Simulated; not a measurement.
CaWO4

```
CELL_PARAMETERS angstrom
-2.62158 -2.62158 5.67112
-2.62158 -2.62158 -5.67112
5.24316 -5.24316 0.00000
ATOMIC_POSITIONS crystal
Ca 0.50000 0.00000 0.75000
Ca 0.00000 0.50000 0.25000
Ca 0.00000 0.00000 0.50000
Ca 0.50000 0.50000 0.00000
W 0.50000 0.00000 0.25000
W 0.00000 0.50000 0.75000
W 0.00000 0.00000 0.00000
W 0.50000 0.50000 0.50000
O 0.87011 0.04207 0.80260
O 0.37011 0.54207 0.30260
O 0.95793 0.12989 0.19740
O 0.45793 0.62989 0.69740
O 0.62989 0.95793 0.44740
O 0.12989 0.45793 0.94740
O 0.04207 0.37011 0.55260
O 0.54207 0.87011 0.05260
O 0.11142 0.78338 0.70609
O 0.61142 0.28338 0.20609
O 0.21662 0.88858 0.29391
O 0.71662 0.38858 0.79391
O 0.38858 0.21662 0.54391
O 0.88858 0.71662 0.04391
O 0.78338 0.61142 0.45609
O 0.28338 0.11142 0.95609
```

Space group I4₁/a; a structure from a database of computed crystals, not necessarily the ambient phase.

All numbers below come from DFT r2SCAN, scalar-relativistic, plane waves, PAW.

Core electrons are frozen (PAW), and the valence fields are smoothed inside the atomic spheres.

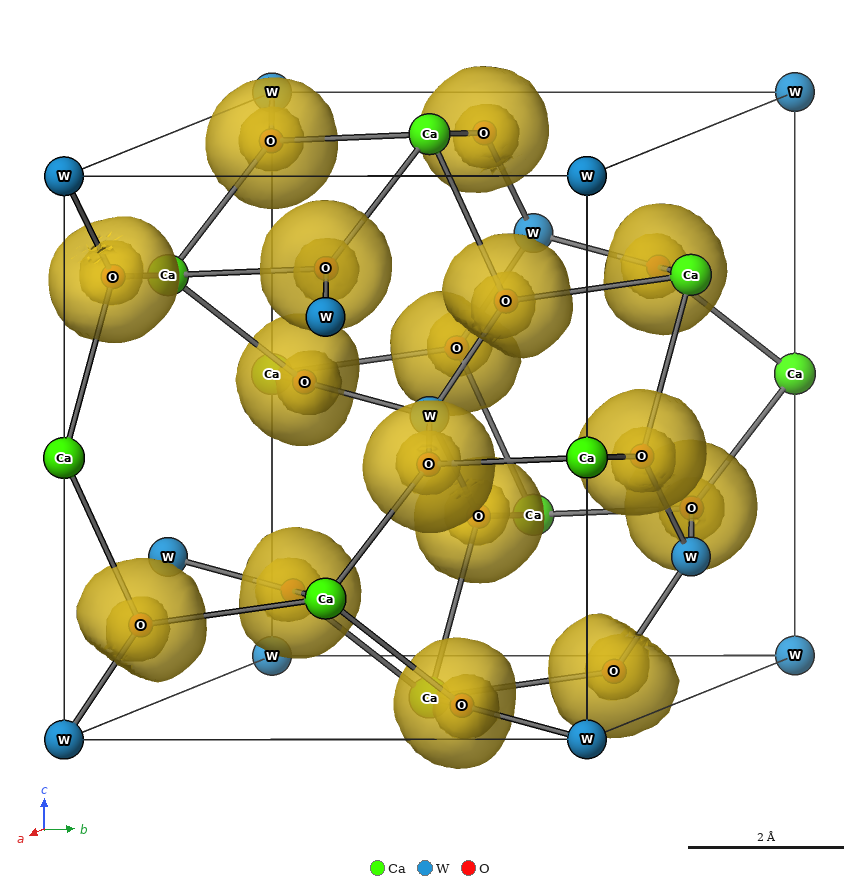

Figure 1. Isosurface of the ELF at 0.75 (yellow), seen slightly off an axis. Only the valence region is drawn (cores and ρ < 0.01 e/Å³ removed). Sticks mark near contacts.

### Identify the bonds, lone pairs and shells in this picture.

The ELF exceeds this value in 16 regions wrapped around O (the valence shell of each), counted in one cell of 24 atoms. Any copies at cell faces, edges or corners count once. Along the contacts the grid gives the following. W–O (1.79 Å): the ELF peaks at about 0.75 in the valence shell of O, 0.6 Å from its nucleus, and drops to about 0.30 between the two atoms. Ca–O (2.44 Å): the ELF is about 0.05 at the midpoint: an ionic contact with no shared pair.

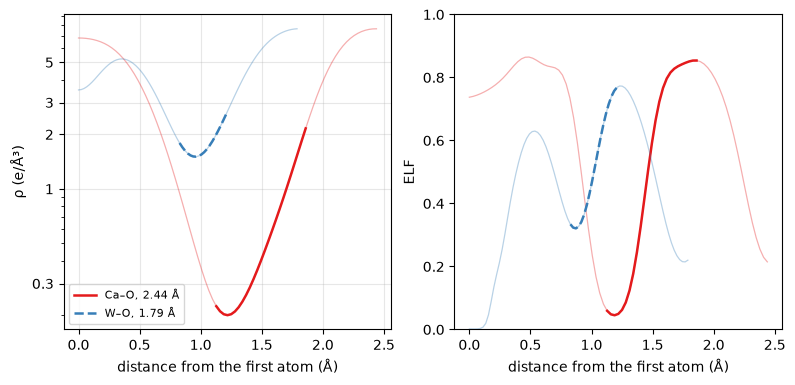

Figure 2. Valence electron density and electron localisation function along straight lines between neighbouring atoms. Thin, pale parts lie inside the atomic spheres.

### Compare the contacts.

Ca–O (2.44 Å): ρ at the midpoint is about 0.2 e/Å³; the ELF is about 0.05 at the midpoint; a closed-shell, largely ionic contact.
W–O (1.79 Å): ρ is about 1.6 e/Å³ halfway; the ELF peaks at about 0.75 in the valence shell of O, 0.6 Å from its nucleus, and drops to about 0.30 between the two atoms.

### Metal or insulator at this level of theory?

It is gapped, with a Kohn–Sham gap of 4.8 eV on the k-point mesh, an upper bound to the gap of this method.

Cost: the r2SCAN single point behind this (24 atoms in its input) needed 4.7 s on 8 threads of Arm Neoverse V1, with a peak memory of 1.3 GiB. Launch command: `dft run input.yaml --threads 8 --pin off --max-ram 14336MiB --backend cpu --events-out ev --progress --plain --runs-dir out`. The host was shared, and the program was a development build.
